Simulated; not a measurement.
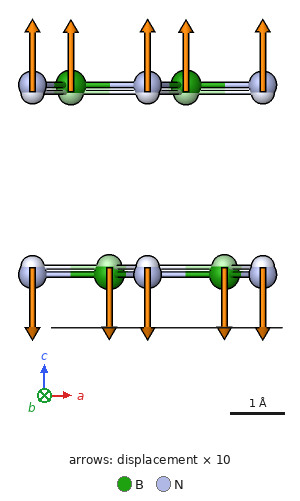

A constrained relaxation of a slab of composition BN. The starting structure is drawn faded, the final one solid; orange arrows show the displacements, magnified 10 times.

Style: ball-and-stick. Shown: the 2 × 3 repeat of the cell, outlined in the plane, without the vacuum, along the b axis.

Case: bilayer, upper layer turned by 180 degrees and shifted by (0.667, 0.667).

Computed with an electronic-structure code, DFT PBE+D3(BJ), scalar-relativistic, plane waves, PAW.

Input file:
```yaml
crystal:
  lattice:
    - [2.5087542034, 0.0014369843, 0.0]
    - [1.2531178291, 2.173371902, 0.0]
    - [0.0, 0.0, 32.6]
  atoms:
    - { symbol: B, position: [0.4999824924, 0.4999824924, 0.4493865031] }
    - { symbol: "N", position: [0.8333175176, 0.8333175176, 0.4493865031] }
    - { symbol: B, position: [0.1666841743, 0.1666841743, 0.5506134969] }
    - { symbol: "N", position: [0.833349149, 0.833349149, 0.5506134969] }
  periodic: [true, true, false]
basis:
  ecutwfc: 420
kpoints:
  mp_grid: { grid: [10, 10, 1] }
  band_path:
    path:
      - [0, 0, 0]
      - [0.5, 0, 0]
      - [0.6666666666667, 0.3333333333333, 0]
      - [0, 0, 0]
    npoints: 8
hamiltonian:
  xc: pbe
  dispersion: d3bj
scf:
  occupations: { method: gaussian, width: 0.02 }
output:
  forces: true
  stress: true
  eigenvalues: true
  write_density: true
  write_potential: true
  elf: true
  volumetric_format: npy
relax:
  adjacent_minimum: "off"
  f_tol: 0.01
  max_steps: 50
  constraints: [{ sites: [0, 2], fix: xy }]
```

Command:
```bash
dft run input.yaml --threads 1 --pin off --max-ram 3072MiB --backend cpu --events-out ev --progress --plain --runs-dir out
```

Q: Describe the change and its energy.

A: After 3 geometry steps the energy has fallen by 13.8 meV per cell of the calculation. The largest force component goes from 0.071 to 0.008 eV/Å. The largest moves relative to the structure's centre, 0.14 Å, are those of B1, N2, B3 and N4. N4 goes along the normal (+c). By element the largest moves are N 0.14 Å, B 0.14 Å. The cell stays as it was.

Timing: the PBE+D3(BJ) relaxation behind this (4 atoms in its input) took 37 s on one thread (processor not recorded). The program was a development build.
